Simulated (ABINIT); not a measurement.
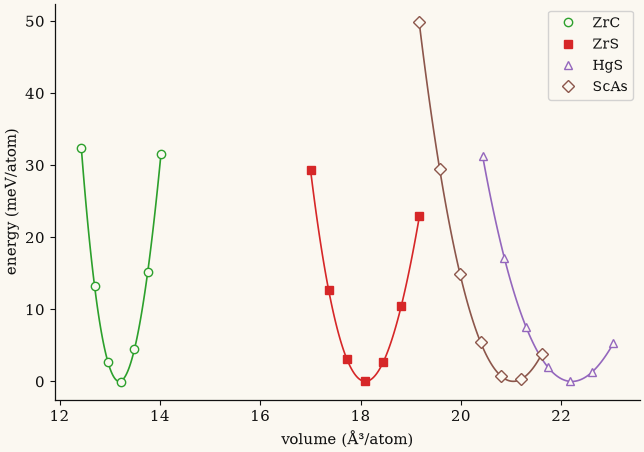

How it was computed, with ABINIT 10.8.3: plane-wave DFT, no spin polarisation; energies at scaled volumes of the given cell, shape and fractions fixed, counted from the fit's minimum, third-order Birch-Murnaghan fit. Level: revPBE.

- occupations: Fermi–Dirac
- smearing width: 0.05 eV
- potentials: JTH PAW PBE v2.0

Figure. Energy against volume, with one curve for each compound, for HgS, ScAs, ZrC and ZrS (all in space group Fm-3m (No. 225)).

Settings that differ: ZrC: wave cutoff 544 eV, k mesh 10×10×10; ZrS: wave cutoff 544 eV, k mesh 9×9×9; HgS: wave cutoff 544 eV, k mesh 8×8×8; ScAs: wave cutoff 408 eV, k mesh 8×8×8.

The fitted equilibrium volumes, smallest first, are ZrC 13.191, ZrS 18.096, ScAs 21.043, HgS 22.211 Å³/atom. The fitted bulk moduli, smallest first, are HgS 59.3, ScAs 82.1, ZrS 127.2, ZrC 215.3 GPa.

Note: pressures at fixed basis lie under the slope of the energies; spin-orbit coupling left out, heavy elements (HgS).

Time and hardware: 4 timed runs behind this (revPBE equation of state; inputs of 2 atoms) needed 83 s to 3.3 min of wall time each, on one thread of various Arm Neoverse processors. Launch command: `abinit run.abi > log 2>&1`. The hosts were shared, so the times are rough.
